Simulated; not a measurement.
# Calculations on CsCaH₃ and related structures

Part 1: Relaxation

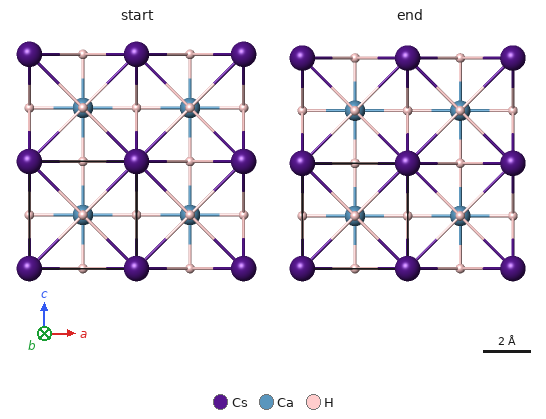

The structure of crystalline CsCaH3 (set up in Pm-3m) before (left) and after (right) a relaxation, at one scale.

Style: ball-and-stick. Shown: the cell of the calculation, repeated 2 × 1 × 2 with one cell outlined, along the b axis.

Computed with an electronic-structure code, DFT PBEsol, scalar-relativistic, plane waves, PAW. Settings: plane-wave cutoff 420 eV; k-point mesh 6 × 6 × 6; occupations gaussian; smearing width 0.02 eV; no spin polarisation; cell and atoms relaxed; force threshold 0.005 eV/Å; at most 80 steps.

**Describe what moved and what it gained.**

The atoms keep their places relative to the cell (all moves are under 0.005 Å). The drawn cell changes as follows: a = b = c 4.621 → 4.541 Å (−1.7 %); the volume changes by −5.1 %. Near-neighbour distances that change, for instance: Cs–H 3.268 → 3.211 Å, Ca–H 2.311 → 2.270 Å. The space group stays Pm-3m (No. 221). After 2 accepted moves (3 points after the start) the energy has fallen by 20.0 meV per cell of the calculation. All forces vanish by symmetry, so only the cell relaxes. The pressure goes from −1.21 to 0.00 GPa. At 1 point the geometry stayed and the basis and grid were re-selected for the new cell (energy shift of 1.3 meV per cell of the calculation at most each time). The run took 0.99 s on 4 threads of AMD EPYC 9R45 96-Core Processor (Zen 5), on a shared host, peak memory 0.47 GiB.

Part 2: Relaxation

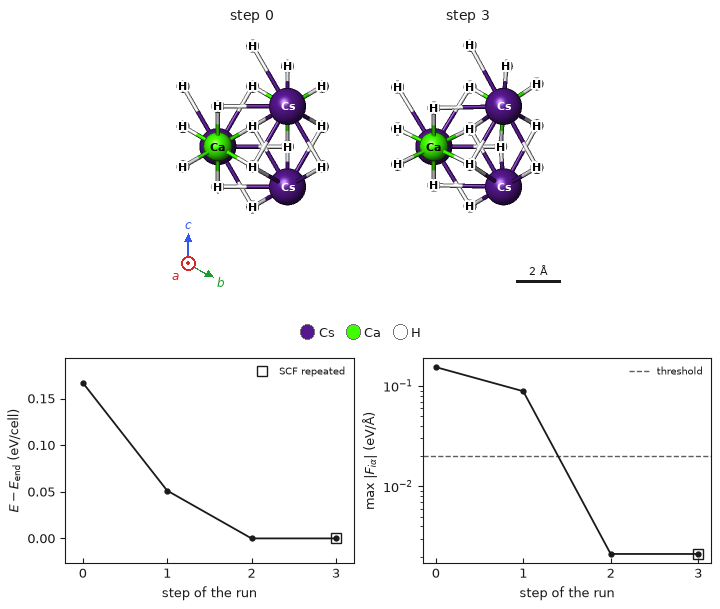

First and last geometry of a relaxation of a defect cell of composition Cs$_{3}$Ca$_{4}$H$_{12}$ (cell charge −1), with the history of the run. Style: ball-and-stick. Shown: the atoms within 5.0 Å of the atom that moves most (axes of the cell of the calculation), along the a axis.

Case: Cs vacancy, atoms relaxed.

Theory: DFT PBEsol, scalar-relativistic, plane waves, PAW.

Input file:
```yaml
crystal:
  lattice:
    - [-4.5405838551, 4.5405838551, 4.5405838551]
    - [4.5405838551, -4.5405838551, 4.5405838551]
    - [4.5405838551, 4.5405838551, -4.5405838551]
  atoms:
    - { symbol: Cs, position: [0.5, 0.0, 0.5] }
    - { symbol: Cs, position: [0.5, 0.5, 0.0] }
    - { symbol: Cs, position: [0.0, 0.0, 0.0] }
    - { symbol: Ca, position: [0.5, 0.5, 0.5] }
    - { symbol: Ca, position: [0.0, 0.0, 0.5] }
    - { symbol: Ca, position: [0.0, 0.5, 0.0] }
    - { symbol: Ca, position: [0.5, 0.0, 0.0] }
    - { symbol: H, position: [0.25, 0.5, 0.25] }
    - { symbol: H, position: [0.75, 0.0, 0.25] }
    - { symbol: H, position: [0.75, 0.5, 0.75] }
    - { symbol: H, position: [0.25, 0.0, 0.75] }
    - { symbol: H, position: [0.5, 0.25, 0.25] }
    - { symbol: H, position: [0.0, 0.75, 0.25] }
    - { symbol: H, position: [0.0, 0.25, 0.75] }
    - { symbol: H, position: [0.5, 0.75, 0.75] }
    - { symbol: H, position: [0.75, 0.75, 0.5] }
    - { symbol: H, position: [0.25, 0.25, 0.5] }
    - { symbol: H, position: [0.25, 0.75, 0.0] }
    - { symbol: H, position: [0.75, 0.25, 0.0] }
total_charge: -1
basis:
  ecutwfc: 420
kpoints:
  mp_grid: { grid: [4, 4, 4] }
hamiltonian:
  xc: pbesol
scf:
  occupations: { method: gaussian, width: 0.05 }
output:
  forces: true
  stress: true
  eigenvalues: true
  write_density: true
  write_potential: true
  elf: true
  volumetric_format: npy
relax:
  adjacent_minimum: "off"
  f_tol: 0.02
  max_steps: 50
```

Launched with:
```bash
dft run input.yaml --threads 4 --pin off --max-ram 9216MiB --backend cpu --events-out ev --progress --plain --runs-dir out
```

> Read the history and describe the run.

It converged. Over 2 accepted moves (3 points after the start) the energy falls by 0.167 eV per cell of the calculation. The largest force component goes from 0.15 to 0.0021 eV/Å. 1 step only repeated the SCF at the same geometry. The largest moves, 0.13 Å, are those of 12 atoms (H8, H9, H10, H11 and others). H13 goes along [0 1 −1]. Ca and Cs stay in place. The lattice vectors keep their values. Among the contacts that change: Cs1–H16 3.211 → 3.083 Å. Bond angles that change, for instance: Ca5–H13–Ca6 180.0° → 173.5°, Cs1–H13–Cs2 180.0° → 175.4°, H9–Ca5–H14 90.0° → 94.5°. The run took 4 s on 4 threads of AMD EPYC 9R45 96-Core Processor (Zen 5) (shared host), peak memory 1 GiB.

Limits of the set-up: the periodic images lie only 7.9 Å apart, so the values are limited by the cell's size; the cell is charged, on a uniform background, and energies carry no finite-size correction.

Part 3: Path

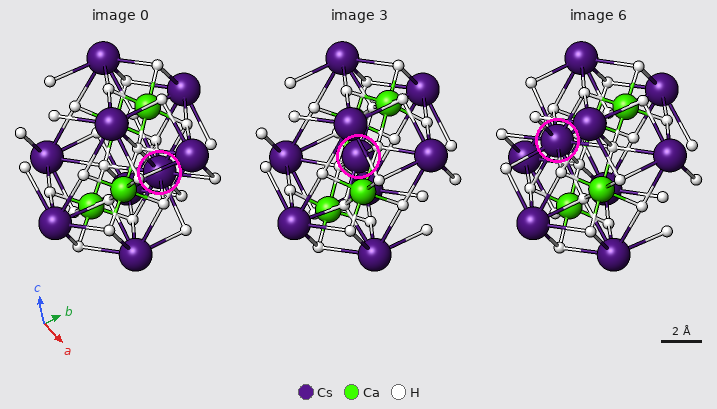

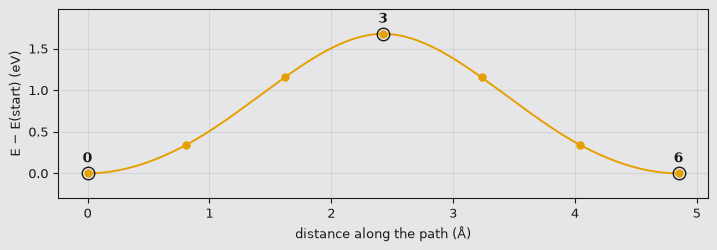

A nudged-elastic-band calculation for a defect cell of composition Cs3Ca4H12 (cell charge −1) with a Cs vacancy (19 atoms in the cell). Images are numbered from 0 (start) to 6 (end). Style: ball-and-stick. Shown: the atoms within 5.3 Å of the middle of the path, slightly off an axis. The moving atom is ringed, with any periodic copies. Bonds to atoms that aren't drawn are left out.

These are results of an electronic-structure code, DFT PBEsol, scalar-relativistic, plane waves, PAW, not measurements.

The input:
```yaml
crystal:
  lattice:
    - [-4.5405838551, 4.5405838551, 4.5405838551]
    - [4.5405838551, -4.5405838551, 4.5405838551]
    - [4.5405838551, 4.5405838551, -4.5405838551]
  atoms:
    - { symbol: Cs, position: [0.5, 0.0, 0.5] }
    - { symbol: Cs, position: [0.5, 0.5, 0.0] }
    - { symbol: Cs, position: [0.0, 0.0, 0.0] }
    - { symbol: Ca, position: [0.5, 0.5, 0.5] }
    - { symbol: Ca, position: [0.0, 0.0, 0.5] }
    - { symbol: Ca, position: [0.0, 0.5, 0.0] }
    - { symbol: Ca, position: [0.5, 0.0, 0.0] }
    - { symbol: H, position: [0.2599621861, 0.5, 0.2400378139] }
    - { symbol: H, position: [0.7400378139, -0.0199243722, 0.2400378139] }
    - { symbol: H, position: [0.7400378139, 0.5, 0.7599621861] }
    - { symbol: H, position: [0.2599621861, 0.0199243722, 0.7599621861] }
    - { symbol: H, position: [0.4800756278, 0.2400378139, 0.2400378139] }
    - { symbol: H, position: [0.0, 0.7599621861, 0.2400378139] }
    - { symbol: H, position: [0.0, 0.2400378139, 0.7599621861] }
    - { symbol: H, position: [0.5199243722, 0.7599621861, 0.7599621861] }
    - { symbol: H, position: [0.7400378139, 0.7599621861, 0.5] }
    - { symbol: H, position: [0.2599621861, 0.2400378139, 0.5] }
    - { symbol: H, position: [0.2599621861, 0.7599621861, 0.0199243722] }
    - { symbol: H, position: [0.7400378139, 0.2400378139, -0.0199243722] }
total_charge: -1
basis:
  ecutwfc: 420
kpoints:
  mp_grid: { grid: [4, 4, 4] }
hamiltonian:
  xc: pbesol
scf:
  occupations: { method: gaussian, width: 0.05 }
output:
  forces: true
neb:
  images: 5
  f_tol: 0.05
  max_iterations: 60
  order_check: false
  final_atoms:
    - { symbol: Cs, position: [0.0, -0.5, 0.5] }
    - { symbol: Cs, position: [0.5, 0.5, 0.0] }
    - { symbol: Cs, position: [0.0, 0.0, 0.0] }
    - { symbol: Ca, position: [0.5, 0.5, 0.5] }
    - { symbol: Ca, position: [0.0, 0.0, 0.5] }
    - { symbol: Ca, position: [0.0, 0.5, 0.0] }
    - { symbol: Ca, position: [0.5, 0.0, 0.0] }
    - { symbol: H, position: [0.2400378152, 0.4800756303, 0.2400378152] }
    - { symbol: H, position: [0.7599621848, 0.0, 0.2400378152] }
    - { symbol: H, position: [0.7599621848, 0.5199243697, 0.7599621848] }
    - { symbol: H, position: [0.2400378152, 0.0, 0.7599621848] }
    - { symbol: H, position: [0.5, 0.2599621848, 0.2400378152] }
    - { symbol: H, position: [-0.0199243697, 0.7400378152, 0.2400378152] }
    - { symbol: H, position: [0.0199243697, 0.2599621848, 0.7599621848] }
    - { symbol: H, position: [0.5, 0.7400378152, 0.7599621848] }
    - { symbol: H, position: [0.7599621848, 0.7400378152, 0.5] }
    - { symbol: H, position: [0.2400378152, 0.2599621848, 0.5] }
    - { symbol: H, position: [0.2400378152, 0.7400378152, -0.0199243697] }
    - { symbol: H, position: [0.7599621848, 0.2599621848, 0.0199243697] }
  climbing: false
```

Command:
```bash
dft run input.yaml --threads 4 --pin off --max-ram 9216MiB --backend cpu --events-out ev --progress --plain --runs-dir out
```

**Describe the mechanism and the energy profile.**

It is a vacancy jump: a nearby atom moves into the empty site and leaves its own site empty. A Cs atom travels furthest, 4.54 Å from end to end, along [−1 −1 0], on a straight line. At the highest image its nearest neighbour (H) is 2.68 Å away, against 3.08 Å at the start, and the surrounding atoms stand up to 0.32 Å off the mean of their end positions. The two ends have the same energy, and the highest point, image 3, lies 1.68 eV above the start. The band converged in 4 iterations. The largest component of the band force went from 1.2 to 0.036 eV/Å. No image climbed, so unless symmetry puts the highest image on the saddle point, the true maximum along this path can be higher.

Limits of the set-up: the periodic images lie only 7.9 Å apart, so the values are limited by the cell's size; the cell is charged, on a uniform background, and energies carry no finite-size correction.
